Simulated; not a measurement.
CuMo₁₃S₂₆ (cell charge +1, with a compensating background) (cell with a defect)

```cif
data_structure
_symmetry_space_group_name_H-M 'P 1'
_symmetry_Int_Tables_number 1
_cell_length_a 9.9645
_cell_length_b 9.9645
_cell_length_c 9.9645
_cell_angle_alpha 70.376
_cell_angle_beta 70.376
_cell_angle_gamma 70.376
_cell_volume 849.60
loop_
_atom_site_label
_atom_site_type_symbol
_atom_site_fract_x
_atom_site_fract_y
_atom_site_fract_z
_atom_site_occupancy
Mo1 Mo 0.08002 0.68822 0.23273 1
Mo2 Mo 0.00056 0.99272 0.99891 1
Mo3 Mo 0.15767 0.38026 0.46304 1
Mo4 Mo 0.31176 0.76677 0.92576 1
Mo5 Mo 0.38798 0.45792 0.15508 1
Mo6 Mo 0.54376 0.84401 0.61882 1
Mo7 Mo 0.77290 0.92036 0.30971 1
Mo8 Mo 0.23465 0.07314 0.69517 1
Mo9 Mo 0.46652 0.15095 0.38682 1
Mo10 Mo 0.62011 0.53490 0.84796 1
Mo11 Mo 0.69247 0.22409 0.07562 1
Mo12 Mo 0.85070 0.61200 0.54158 1
Mo13 Mo 0.92384 0.30080 0.76754 1
S1 S 0.48541 0.09524 0.63838 1
S2 S 0.40684 0.40085 0.40449 1
S3 S 0.56333 0.78566 0.87005 1
S4 S 0.71556 0.17064 0.32335 1
S5 S 0.79499 0.86357 0.56048 1
S6 S 0.94122 0.24147 0.01629 1
S7 S 0.17216 0.32256 0.71370 1
S8 S 0.63864 0.47240 0.09738 1
S9 S 0.87040 0.54853 0.79062 1
S10 S 0.02232 0.93888 0.24722 1
S11 S 0.10061 0.62967 0.48190 1
S12 S 0.24829 0.01581 0.94546 1
S13 S 0.32943 0.70709 0.17567 1
S14 S 0.34653 0.95210 0.49744 1
S15 S 0.26804 0.25891 0.26517 1
S16 S 0.42238 0.64678 0.72692 1
S17 S 0.57219 0.02641 0.19106 1
S18 S 0.65186 0.72263 0.42160 1
S19 S 0.79870 0.09894 0.87377 1
S20 S 0.03869 0.18035 0.56975 1
S21 S 0.49469 0.33894 0.95517 1
S22 S 0.72617 0.41625 0.64725 1
S23 S 0.88011 0.79493 0.11376 1
S24 S 0.95867 0.49035 0.34310 1
S25 S 0.11601 0.87243 0.80123 1
S26 S 0.19011 0.56829 0.03372 1
Cu1 Cu 0.69101 0.99113 0.76609 1
```

The program warned that a starting moment wasn't kept; spin-polarised, but the moments vanished.

The calculation used an electronic-structure code, DFT PBE, scalar-relativistic, plane waves, PAW.

The density is the valence pseudo-density of a PAW calculation; it isn't the true density close to the nuclei.

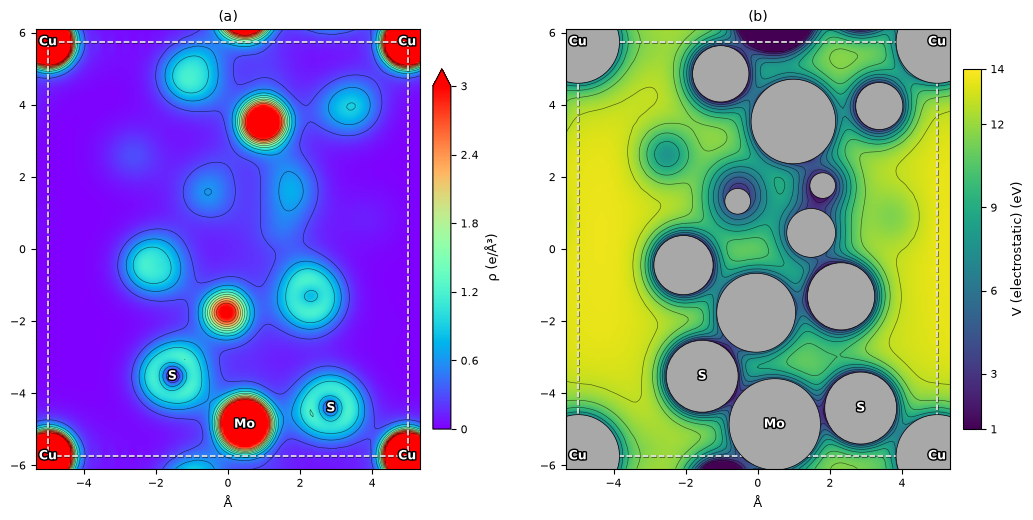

Figure 1. (a) valence charge density (pseudo); (b) electrostatic potential (local pseudopotential plus Hartree) felt by an electron on the (110) plane of the calculation cell. Grey discs cover the atomic cores in the potential map.

Read the bonding off the picture.

- The section cuts through Mo, S and Cu sites.
- Atoms just off the plane (Mo, 0.5 Å away and S, 0.4 Å away) can leave unmarked features too.
- Mo–S (2.42 Å): the density is about 0.59 e/Å³ at the midpoint.
- Mo–S (2.44 Å): ρ is about 0.55 e/Å³ halfway.
- Cu–S (2.52 Å): ρ at the midpoint is about 0.33 e/Å³.
- Between the atoms the lowest density in this plane is 0.004 e/Å³.
- Outside the cores the potential energy rises away from the atoms and is highest about 2.3 Å from the nearest atoms; its zero is arbitrary.

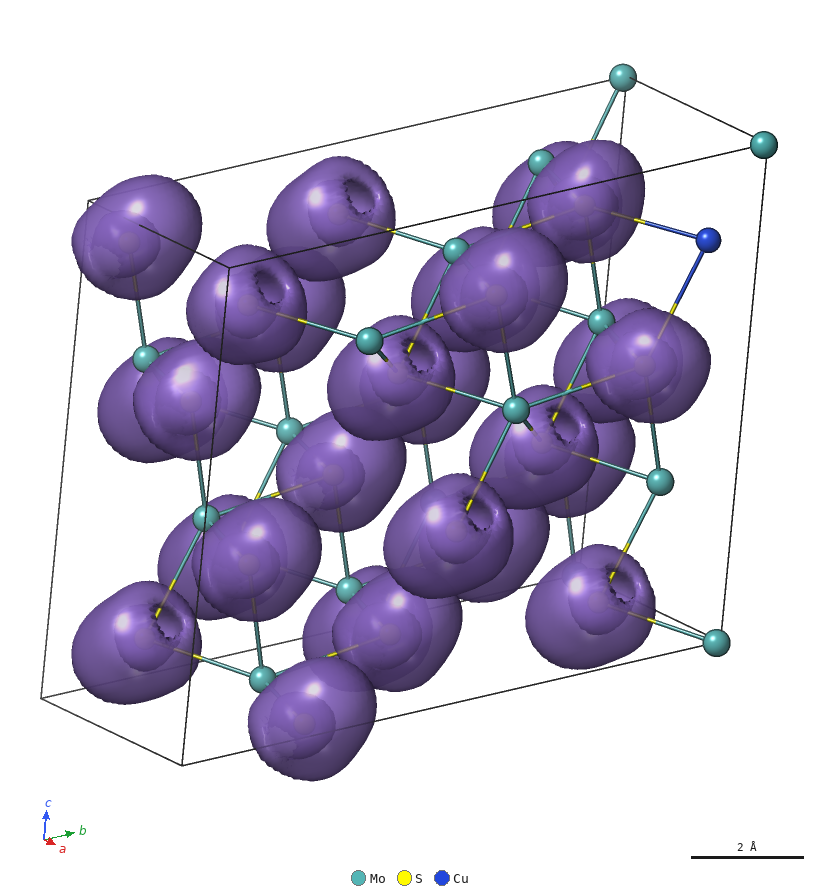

Figure 2. Isosurface of the electron localisation function at 0.75 (purple), seen slightly off an axis. Only the valence region is drawn (cores and ρ < 0.01 e/Å³ removed). Sticks mark near contacts.

Identify the bonds, lone pairs and shells in this picture.

The surface consists of 26 regions wrapped around S (the valence shell of each), counted in one cell of 40 atoms. Regions shared between cells count once. Profiles from the grid: Mo–S (2.40 Å): the ELF peaks at about 0.85 in the valence shell of S, 0.8 Å from its nucleus, and is about 0.45 at the midpoint. Cu–S (2.40 Å): the ELF peaks at about 0.90 in the valence shell of S, 0.8 Å from its nucleus, and is about 0.45 at the midpoint.

Metal or insulator at this level of theory?

It is gapped, with a Kohn–Sham gap of 1.5 eV on the k-point mesh (the band edges may lie off the mesh, which would make the gap smaller).

The PBE relaxation behind this (40 atoms in its input) took 2.8 min of wall time on 4 threads of virtual AMD Turin (Zen 5), with a peak memory of 3.9 GiB. Launch command: `dft run input.yaml --threads 4 --pin off --max-ram 10240MiB --backend cpu --events-out ev --progress --plain --runs-dir out`. The host was shared, so the time is rough. The program was a development build.
